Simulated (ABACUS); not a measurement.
# AlPt (Pm-3m) in ABACUS: reference runs

Reference runs on AlPt: the cell as given and a disturbed copy, and energy against volume gives the equilibrium volume and stiffness.

Everything below comes from runs of ABACUS 3.10.1. Logs are shortened: lines on timing, memory, paths and dates and some standing lists are left out, and cuts for length are marked.

### 1 The crystal as given

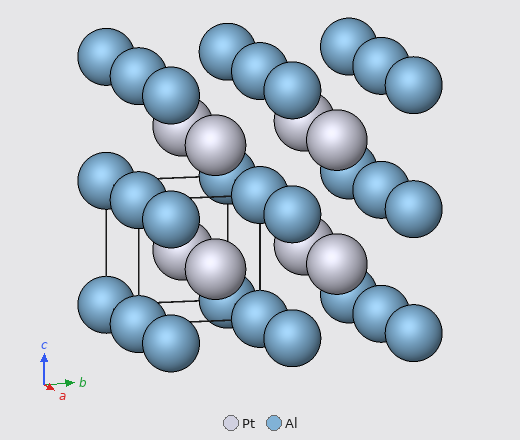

The structure, seen slightly off an axis (platinum light grey, aluminium light blue).

Measurements of this composition are mostly on another form, of space group No. 198.

### 2 Equation of state, PBE, 13.89 Å³/atom (volume scaled by 0.94)

INPUT reads:

```
INPUT_PARAMETERS
suffix              AlPt
calculation         scf
basis_type          pw
pseudo_dir          ./
symmetry            1
dft_functional      pbe
ecutwfc             84
pseudo_rcut         10
nspin               1
nbands              15
ks_solver           dav
smearing_method     fd
smearing_sigma      0.00367493
scf_thr             1e-08
scf_nmax            100
mixing_type         broyden
mixing_beta         0.7
cal_force           1
cal_stress          1
kpar                4
```

STRU reads:

```
ATOMIC_SPECIES
Pt 195.0840 Pt.upf
Al 26.9815 Al.upf

LATTICE_CONSTANT
1.8897261246

LATTICE_VECTORS
3.0284355161 0.0000000000 0.0000000000
0.0000000000 3.0284355161 0.0000000000
0.0000000000 0.0000000000 3.0284355161

ATOMIC_POSITIONS
Direct

Pt
0.0
1
0.5000000000 0.5000000000 0.5000000000 1 1 1

Al
0.0
1
0.0000000000 0.0000000000 0.0000000000 1 1 1
```

KPT reads:

```
K_POINTS
0
Gamma
9 9 9 0 0 0
```

Potentials or basis: PseudoDojo NC SR 0.4.1 PBE standard, plane waves.

Started as:

```console
$ OMP_NUM_THREADS=1 mpirun -np 4 abacus > log
```

running log:

```text
ABACUS v3.10.1

               Atomic-orbital Based Ab-initio Computation at UStc

 ------------------------------------------------------------------------------------

 READING GENERAL INFORMATION
                           global_out_dir = OUT.AlPt/
                           global_in_card = INPUT
                               pseudo_dir = ./
                              orbital_dir =
                                    DSIZE = 4
                                    GSIZE = 1

 READING UNITCELL INFORMATION
                                    ntype = 2
                  lattice constant (Bohr) = 1.88973
              lattice constant (Angstrom) = 1

 READING ATOM TYPE 1
                               atom label = Pt
                      L=0, number of zeta = 1
                      L=1, number of zeta = 1
                      L=2, number of zeta = 1
             number of atom for this type = 1

 READING ATOM TYPE 2
                               atom label = Al
                      L=0, number of zeta = 1
                      L=1, number of zeta = 1
                      L=2, number of zeta = 1
             number of atom for this type = 1

                        TOTAL ATOM NUMBER = 2
DIRECT COORDINATES
    atom                   x                   y                   z     mag                  vx                  vy                  vz
taud_Pt1            0.5000000000        0.5000000000        0.5000000000  0.0000        0.0000000000        0.0000000000        0.0000000000
taud_Al1            0.0000000000        0.0000000000        0.0000000000  0.0000        0.0000000000        0.0000000000        0.0000000000

                          Volume (Bohr^3) = 187.435
                             Volume (A^3) = 27.775

 Lattice vectors: (Cartesian coordinate: in unit of a_0)
             +3.02844                  +0                  +0
                   +0            +3.02844                  +0
                   +0                  +0            +3.02844
 Reciprocal vectors: (Cartesian coordinate: in unit of 2 pi/a_0)
            +0.330203                  -0                  +0
                   -0           +0.330203                  -0
                   +0                  -0           +0.330203
 The esolver type has been set to : ksdft_pw

                PAO radial cut off (Bohr) = 10

 Read in pseudopotential file is Pt.upf
                     pseudopotential type = NC
          exchange-correlation functional = PBE
                 nonlocal core correction = 1
                        valence electrons = 18
                                     lmax = 3
                           number of zeta = 4
                     number of projectors = 8
                           L of projector = 0
                           L of projector = 0
                           L of projector = 1
                           L of projector = 1
                           L of projector = 2
                           L of projector = 2
                           L of projector = 3
                           L of projector = 3
                PAO radial cut off (Bohr) = 10

 Read in pseudopotential file is Al.upf
                     pseudopotential type = NC
          exchange-correlation functional = PBE
                 nonlocal core correction = 1
                        valence electrons = 3
                                     lmax = 2
                           number of zeta = 2
                     number of projectors = 6
                           L of projector = 0
                           L of projector = 0
                           L of projector = 1
                           L of projector = 1
                           L of projector = 2
                           L of projector = 2
     initial pseudo atomic orbital number = 14

 SETUP THE ELECTRONS NUMBER
            electron number of element Pt = 18
      total electron number of element Pt = 18
            electron number of element Al = 3
      total electron number of element Al = 3
            AUTOSET number of electrons:  = 21
                           occupied bands = 11
                                   NBANDS = 15
                                   NLOCAL = 18

%%%%%%%%%%%%%%%%%%%%%%%%%%%%%%%%%%%%%%%%%%%%%%%%%%%%%%%%%%%%%%%%%%%%%%%%%%%%%%%%%%%%%%%%%%%%%%%%%%%%%%%%%%
 Warning: the number of valence electrons in pseudopotential > 10 for Pt: [Xe] 4f14 5d9 6s1
 Pseudopotentials with additional electrons can yield (more) accurate outcomes, but may be less efficient.
 If you're confident that your chosen pseudopotential is appropriate, you can safely ignore this warning.
%%%%%%%%%%%%%%%%%%%%%%%%%%%%%%%%%%%%%%%%%%%%%%%%%%%%%%%%%%%%%%%%%%%%%%%%%%%%%%%%%%%%%%%%%%%%%%%%%%%%%%%%%%

 SETUP THE PLANE WAVE BASIS
 energy cutoff for charge/potential (unit:Ry) = 336
            fft grid for charge/potential = [ 36, 36, 36 ]
                        fft grid division = [ 1, 1, 1 ]
        big fft grid for charge/potential = [ 36, 36, 36 ]
[... 72 lines left out ...]
       2  0.11111111  0.00000000  0.00000000  0.0082       1
       3  0.22222222  0.00000000  0.00000000  0.0082       2
       4  0.33333333  0.00000000  0.00000000  0.0082       3
       5  0.44444444  0.00000000  0.00000000  0.0082       4
       6  0.11111111  0.11111111  0.00000000  0.0165      10
[... 22 lines left out ...]
      29  0.33333333  0.33333333  0.22222222  0.0329     192
      30  0.44444444  0.33333333  0.22222222  0.0658     193
[... 5 further k points ...]

                               nkstot now = 35
[... K-POINTS DIRECT COORDINATES: 35 rows ...]

           k-point number in this process = 9
       minimum distributed K point number = 8
[... stars of the k points ...]

[... K-POINTS CARTESIAN COORDINATES: 9 rows ...]

[... K-POINTS DIRECT COORDINATES: 9 rows ...]

 SETUP PLANE WAVES FOR WAVE FUNCTIONS
     energy cutoff for wavefunc (unit:Ry) = 84
              fft grid for wave functions = [ 36, 36, 36 ]
                    number of plane waves = 2897
                         number of sticks = 241

 PARALLEL PW FOR WAVE FUNCTIONS
     PROC   COLUMNS(POT)             PW
        1            241           2897
 --------------- sum -------------------
        1            241           2897

 SETUP NONLOCAL PSEUDOPOTENTIALS IN PLANE WAVE BASIS
 Pt non-local projectors:
 projector 1 L=0
 projector 2 L=0
 projector 3 L=1
 projector 4 L=1
 projector 5 L=2
 projector 6 L=2
 projector 7 L=3
 projector 8 L=3
 Al non-local projectors:
 projector 1 L=0
 projector 2 L=0
 projector 3 L=1
 projector 4 L=1
 projector 5 L=2
 projector 6 L=2
      TOTAL NUMBER OF NONLOCAL PROJECTORS = 50

 Init Non-Local PseudoPotential table :
 Init Non-Local-Pseudopotential done.

                                     npwx = 2469

 Make real space PAO into reciprocal space.
       max mesh points in Pseudopotential = 1001
     dq(describe PAO in reciprocal space) = 0.01
                                    max q = 1104

 number of pseudo atomic orbitals for Pt is 4
WARNING: norm of atomic wavefunction # 3 of atomic type Pt is 0.999998, renormalized
WARNING: norm of atomic wavefunction # 4 of atomic type Pt is 0.999941, renormalized

 number of pseudo atomic orbitals for Al is 2
WARNING: norm of atomic wavefunction # 1 of atomic type Al is 0.99999, renormalized
WARNING: norm of atomic wavefunction # 2 of atomic type Al is 0.998797, renormalized

 -------------------------------------------
 SELF-CONSISTENT
 -------------------------------------------
                                 init_chg = atomic

 PW ALGORITHM --------------- ION=   1  ELEC=   1--------------------------------
 Notice: Threshold on eigenvalues was too large.
 hsover_error=0.21 > DRHO=0.137446
 Origin diag ethr = 0.01
 New diag ethr = 0.000654506

 Density error is 0.137942560621
                          Error Threshold = 0.000654505756424
----------------------------------------------------------
     Energy           Rydberg                 eV
----------------------------------------------------------
 E_KohnSham     -265.8947617994      -3617.6838288246
 E_Harris       -270.3817622039      -3678.7326012543
 E_Fermi        1.3994957747         19.0411168624
----------------------------------------------------------
[... 75 lines left out ...]
 Density error is 4.29522833439e-11
                          Error Threshold = 8.25220254742e-11
----------------------------------------------------------
     Energy           Rydberg                 eV
----------------------------------------------------------
 E_KohnSham     -265.9509303453      -3618.4480410966
 E_KS(sigma->0) -265.9506761262      -3618.4445822684
 E_Harris       -265.9510054791      -3618.4490633455
 E_band         -14.3453625446       -195.1786704819
 E_one_elec     -93.7714039648       -1275.8254033812
 E_Hartree      58.0038435601        789.1827783179
 E_xc           -49.9548871807       -679.6711086052
 E_Ewald        -180.2279743216      -2452.1273897716
 E_entropy(-TS) -0.0005084382        -0.0069176565
 E_descf        0.0000000000         0.0000000000
 E_exx          0.0000000000         0.0000000000
 E_Fermi        1.3503871046         18.3729591289
----------------------------------------------------------

 charge density convergence is achieved
 final etot is -3618.4480411 eV
 EFERMI = 18.372959129 eV

 STATE ENERGY(eV) AND OCCUPATIONS    NSPIN == 1
 1/9 kpoint (Cartesian) = 0.0000 0.0000 0.0000 (2469 pws)
       1       -80.8158     0.00274348
       2       -34.9646     0.00274348
       3       -34.9646     0.00274348
       4       -34.9646     0.00274348
       5        6.24590     0.00274348
       6        12.3173     0.00274348
       7        12.3173     0.00274348
       8        15.5916     0.00274348
       9        15.5916     0.00274348
      10        15.5916     0.00274348
      11        22.3512    7.64897e-38
      12        22.3512    7.64897e-38
      13        22.3512    7.64897e-38
      14        27.6240    1.21579e-83
      15        27.6240    1.21579e-83
[... 71 lines left out ...]
       2       -34.9755      0.0329218
       3       -34.9749      0.0329218
       4       -34.9628      0.0329218
       5        6.71832      0.0329218
       6        12.4552      0.0329218
       7        12.4997      0.0329218
       8        15.0941      0.0329218
       9        15.3320      0.0329218
      10        15.4408      0.0329218
      11        21.5107    1.83457e-29
      12        21.5440    9.42292e-30
      13        23.2010    3.81836e-44
      14        27.2040    6.48454e-79
      15        28.7958        0.00000

[... levels at 3 further k points ...]

------------------------------------------------------------------------------------------
 TOTAL-FORCE (eV/Angstrom)
------------------------------------------------------------------------------------------
                       Pt1         0.0000000000         0.0000000000         0.0000000000
                       Al1         0.0000000000         0.0000000000         0.0000000000
------------------------------------------------------------------------------------------

----------------------------------------------------------------
 TOTAL-STRESS (KBAR)
----------------------------------------------------------------
       125.7931296930        -0.0000000000         0.0000000000
         0.0000000000       125.7931296930        -0.0000000000
        -0.0000000000         0.0000000000       125.7931296930
----------------------------------------------------------------
 TOTAL-PRESSURE: 125.793130 KBAR

 --------------------------------------------
 !FINAL_ETOT_IS -3618.4480410966443742 eV
 --------------------------------------------
```

Wall time 7.4 s (4 MPI ranks of Intel Xeon Platinum 8259CL at 2.50GHz (Skylake/Cascade Lake), shared host); peak memory 0.32 GiB.

Results:

| Property | Result |
| --- | --- |
| Free energy | -3618.4480 eV |
| Pressure | 12.6 GPa |
| Band gap on the k mesh | none (metal or under the smearing width) |

### 3 Equation of state, PBE, 14.18 Å³/atom (volume scaled by 0.96)

INPUT is that of step 2.

STRU: that of step 2 with these lines changed.

```diff
@@ -8,5 +8,5 @@
 LATTICE_VECTORS
-3.0284355161 0.0000000000 0.0000000000
-0.0000000000 3.0284355161 0.0000000000
-0.0000000000 0.0000000000 3.0284355161
+3.0497632294 0.0000000000 0.0000000000
+0.0000000000 3.0497632294 0.0000000000
+0.0000000000 0.0000000000 3.0497632294
```

KPT is that of step 2.

Potentials or basis: PseudoDojo NC SR 0.4.1 PBE standard, plane waves.

Started as:

```console
$ OMP_NUM_THREADS=1 mpirun -np 4 abacus > log
```

It took 7.5 s on 4 MPI ranks of Intel Xeon Platinum 8259CL at 2.50GHz (Skylake/Cascade Lake), shared host; peak memory 0.32 GiB.

Results (log left out):

```yaml
Free_energy: -3618.4853 eV
Pressure: 7.7 GPa
Band_gap_on_the_k_mesh: none (metal or under the smearing width)
```

### 4 Equation of state, PBE, 14.48 Å³/atom (volume scaled by 0.98)

INPUT is that of step 3.

STRU: that of step 3 with these lines changed.

```diff
@@ -8,5 +8,5 @@
 LATTICE_VECTORS
-3.0497632294 0.0000000000 0.0000000000
-0.0000000000 3.0497632294 0.0000000000
-0.0000000000 0.0000000000 3.0497632294
+3.0707967439 0.0000000000 0.0000000000
+0.0000000000 3.0707967439 0.0000000000
+0.0000000000 0.0000000000 3.0707967439
```

KPT is that of step 3.

Started as:

```console
$ OMP_NUM_THREADS=1 mpirun -np 4 abacus > log
```

It took 7.6 s on 4 MPI ranks of Intel Xeon Platinum 8259CL at 2.50GHz (Skylake/Cascade Lake), shared host; peak memory 0.32 GiB.

Results (log left out):

| Quantity | Value |
| --- | --- |
| Free energy | -3618.5056 eV |
| Pressure | 3.3 GPa |
| Band gap on the k mesh | none (metal or under the smearing width) |

### 5 Equation of state, PBE, 14.77 Å³/atom

INPUT is that of step 4.

STRU: that of step 4 with these lines changed.

```diff
@@ -8,5 +8,5 @@
 LATTICE_VECTORS
-3.0707967439 0.0000000000 0.0000000000
-0.0000000000 3.0707967439 0.0000000000
-0.0000000000 0.0000000000 3.0707967439
+3.0915460000 0.0000000000 0.0000000000
+0.0000000000 3.0915460000 0.0000000000
+0.0000000000 0.0000000000 3.0915460000
```

KPT is that of step 4.

Started as:

```console
$ OMP_NUM_THREADS=1 mpirun -np 4 abacus > log
```

Wall time 7.6 s (4 MPI ranks of Intel Xeon Platinum 8259CL at 2.50GHz (Skylake/Cascade Lake), shared host); peak memory 0.32 GiB.

Results (log left out):

- Free energy: -3618.5107 eV
- Pressure: -0.6 GPa
- Band gap on the k mesh: none (metal or under the smearing width)

### 6 Equation of state, PBE, 15.07 Å³/atom (volume scaled by 1.02)

INPUT is that of step 5.

STRU: that of step 5 with these lines changed.

```diff
@@ -8,5 +8,5 @@
 LATTICE_VECTORS
-3.0915460000 0.0000000000 0.0000000000
-0.0000000000 3.0915460000 0.0000000000
-0.0000000000 0.0000000000 3.0915460000
+3.1120204112 0.0000000000 0.0000000000
+0.0000000000 3.1120204112 0.0000000000
+0.0000000000 0.0000000000 3.1120204112
```

KPT is that of step 5.

Potentials or basis: PseudoDojo NC SR 0.4.1 PBE standard, plane waves.

Started as:

```console
$ OMP_NUM_THREADS=1 mpirun -np 4 abacus > log
```

Wall time 8.2 s (4 MPI ranks of Intel Xeon Platinum 8259CL at 2.50GHz (Skylake/Cascade Lake), shared host); peak memory 0.32 GiB.

The run converged. Its results:

- Free energy: -3618.5022 eV
- Pressure: -4.0 GPa
- Band gap on the k mesh: none (metal or under the smearing width)

### 7 Equation of state, PBE, 15.36 Å³/atom (volume scaled by 1.04)

INPUT is that of step 6.

STRU: that of step 6 with these lines changed.

```diff
@@ -8,5 +8,5 @@
 LATTICE_VECTORS
-3.1120204112 0.0000000000 0.0000000000
-0.0000000000 3.1120204112 0.0000000000
-0.0000000000 0.0000000000 3.1120204112
+3.1322289022 0.0000000000 0.0000000000
+0.0000000000 3.1322289022 0.0000000000
+0.0000000000 0.0000000000 3.1322289022
```

KPT is that of step 6.

Started as:

```console
$ OMP_NUM_THREADS=1 mpirun -np 4 abacus > log
```

Wall time 7.8 s (4 MPI ranks of Intel Xeon Platinum 8259CL at 2.50GHz (Skylake/Cascade Lake), shared host); peak memory 0.32 GiB.

It converged, with:

```yaml
Free_energy: -3618.4817 eV
Pressure: -7.1 GPa
Band_gap_on_the_k_mesh: none (metal or under the smearing width)
```

### 8 Equation of state, PBE, 15.66 Å³/atom (volume scaled by 1.06)

INPUT is that of step 7.

STRU: that of step 7 with these lines changed.

```diff
@@ -8,5 +8,5 @@
 LATTICE_VECTORS
-3.1322289022 0.0000000000 0.0000000000
-0.0000000000 3.1322289022 0.0000000000
-0.0000000000 0.0000000000 3.1322289022
+3.1521799427 0.0000000000 0.0000000000
+0.0000000000 3.1521799427 0.0000000000
+0.0000000000 0.0000000000 3.1521799427
```

KPT is that of step 7.

Started as:

```console
$ OMP_NUM_THREADS=1 mpirun -np 4 abacus > log
```

Run time: 9.1 s. Hardware: 4 MPI ranks of Intel Xeon Platinum 8259CL at 2.50GHz (Skylake/Cascade Lake), shared host; peak memory 0.32 GiB.

Results (log left out):

| Item | Value |
| --- | --- |
| Free energy | -3618.4504 eV |
| Pressure | -9.8 GPa |
| Band gap on the k mesh | none (metal or under the smearing width) |

### 9 Equation of state, PBE

Potentials or basis: PseudoDojo NC SR 0.4.1 PBE standard, plane waves.

This step only gathers the single runs of the series.

What came out:

```yaml
Equilibrium_volume: 14.73 Å³/atom
Bulk_modulus: 186 GPa
Pressure_derivative_of_the_bulk_modulus: 4.8
```

Energy against volume, from the lowest point:
```
volume (Å³/atom)  energy (meV/atom)
          13.888              31.31
          14.183              12.66
          14.478               2.53
          14.774               0.00
          15.069               4.24
          15.365              14.50
          15.660              30.13
```

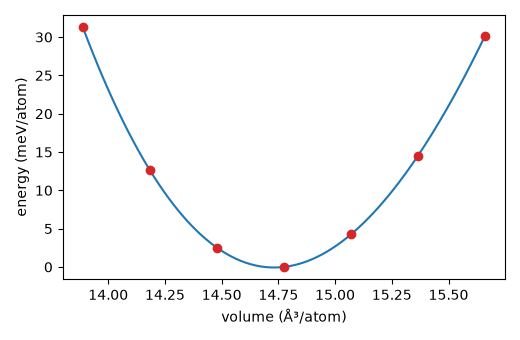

E(V) and its fit.

[end of part 1 of 2]
